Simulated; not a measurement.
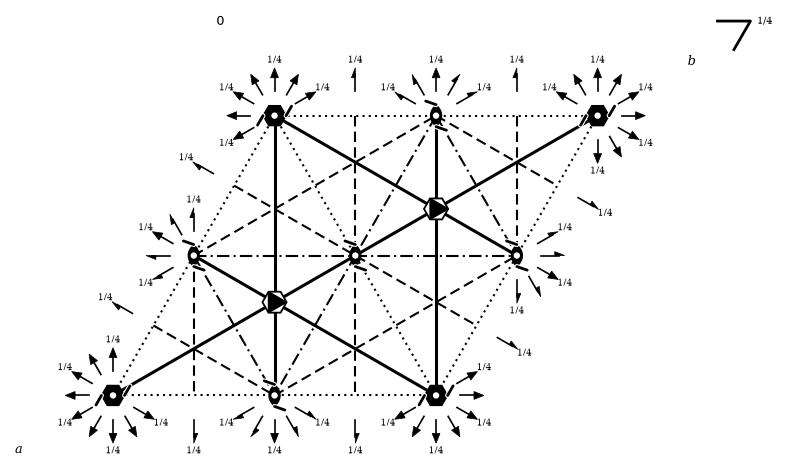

Symmetry elements of a space group, projected down c, computed from the operations of a computed or model structure of composition SbPd.

Symbols follow the International Tables: origin at the upper left, the third axis towards the viewer; heavy, dashed, dotted, dash-dotted and dash-dot-dot lines are mirror, in-plane glide, out-of-plane glide, diagonal (n; with arrows d) and double (e) glide planes seen edge on; arrows at the rim are 2 (full head) and 2₁ (half head) axes in the plane; the corner sign is a plane parallel to the page; fractions are heights. Handed screw axes carry their printed symbol instead of tails.

Give the Hermann–Mauguin symbol and number.

Answer. P6₃/mmc (No. 194); primitive hexagonal, point group 6/mmm, 24 general positions a cell.

List the elements shown.

Answer. −6 axes along c at (1/3, 2/3), (2/3, 1/3); 6₃ axes along c at (0, 0); 2₁ axes along c at (0, 1/2), (1/2, 0), (1/2, 1/2); inversion centres at (0, 0), (0, 1/2), (1/2, 0), (1/2, 1/2); mirror planes holding c and [1 2 0] or [2 1 0] or [−1 1 0]; in-plane glide planes holding c and [1 2 0] or [2 1 0] or [−1 1 0]; c glide planes normal to a*, at x = 0; n glide planes normal to a*, at x = 1/2; c glide planes normal to b*, at y = 0; n glide planes normal to b*, at y = 1/2; c glide planes holding c and [1 1 0]; diagonal glide planes holding c and [1 1 0]; a mirror plane normal to c at height 1/4; 2 axes along [1 1 0] at height 0; 2 axes along [1 2 0] at height 1/4; 2 axes along [2 1 0] at height 1/4; 2 axes along [−1 1 0] at height 1/4; 2 axes along a at height 0; 2 axes along b at height 0; 2₁ axes along [1 1 0] at height 0; 2₁ axes along [1 2 0] at height 1/4; 2₁ axes along [2 1 0] at height 1/4; 2₁ axes along [−1 1 0] at height 1/4; 2₁ axes along a at height 0; 2₁ axes along b at height 0. Heights repeat every half period; positions are (a, b) fractions, modulo 1.

Write the general positions (in any order).

Answer. x, y, z
−x, −y, −z
x−y, x, z+1/2
−x+y, −x, −z+1/2
−y, x−y, z
y, −x+y, −z
−x, −y, z+1/2
x, y, −z+1/2
−x+y, −x, z
x−y, x, −z
y, −x+y, z+1/2
−y, x−y, −z+1/2
−y, −x, −z+1/2
y, x, z+1/2
−x, −x+y, −z
x, x−y, z
−x+y, y, −z+1/2
x−y, −y, z+1/2
y, x, −z
−y, −x, z
x, x−y, −z+1/2
−x, −x+y, z+1/2
x−y, −y, −z
−x+y, y, z

Timing: the PBEsol cell relaxation behind this (8 atoms in its input) took 99 s (wall time) on one thread of Intel Xeon 6975P-C (Granite Rapids), with a peak memory of 1.2 GiB. Launch command: `dft run input.yaml --threads 1 --pin off --max-ram 2560MiB --backend cpu --events-out ev --progress --plain --runs-dir out`. The host was shared with other jobs. The program was a development build.
